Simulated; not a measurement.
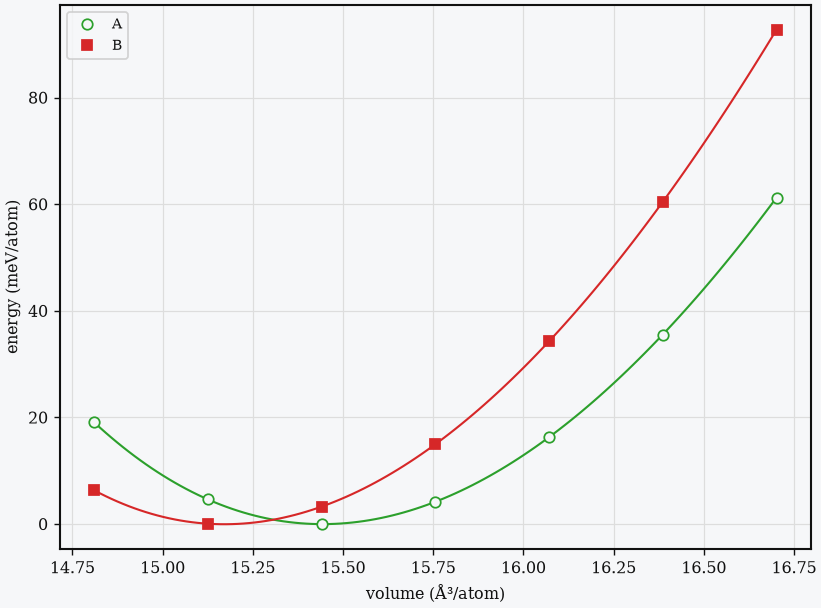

The figure compares two calculations of the energy against volume, each curve from its own zero. The first is for TaP, space group I4_1md (No. 109).

The cell holds 4 atoms.

Method: all-electron LAPW DFT, no spin polarisation; energies at scaled volumes of the given cell, shape and fractions fixed, counted from the fit's minimum, third-order Birch-Murnaghan fit. Level: LDA.

- k mesh: 11×11×11
- occupations: Fermi–Dirac
- smearing width: 0.05 eV
- potentials: all electron LAPW, scalar relativistic
- program settings: basis error eV/atom 0.002

In the second, the level changes from LDA to PBEsol.

**Which of A and B is the second calculation, and what did the change do?**

A. The equilibrium volume rises from 15.17 to 15.44 Å³/atom (+1.8 %) and the bulk modulus falls from 228 to 219 GPa (−3.9 %).

For both, limits of the calculation: the atomic fractions, and in a volume scan the shape, are frozen while scaling, which makes layered, chain and framework solids too stiff.

V0 and the bulk modulus come from third-order Birch–Murnaghan fits.

Wall times with 4 atoms in the input: PBEsol equation of state, 13 min on 2 threads of Arm Neoverse V2; LDA equation of state, 19 min on 2 threads of AMD EPYC 7R43 (Zen 3). The times give a sense of scale, and aren't a controlled comparison. The hosts were shared, and the program was a development build.
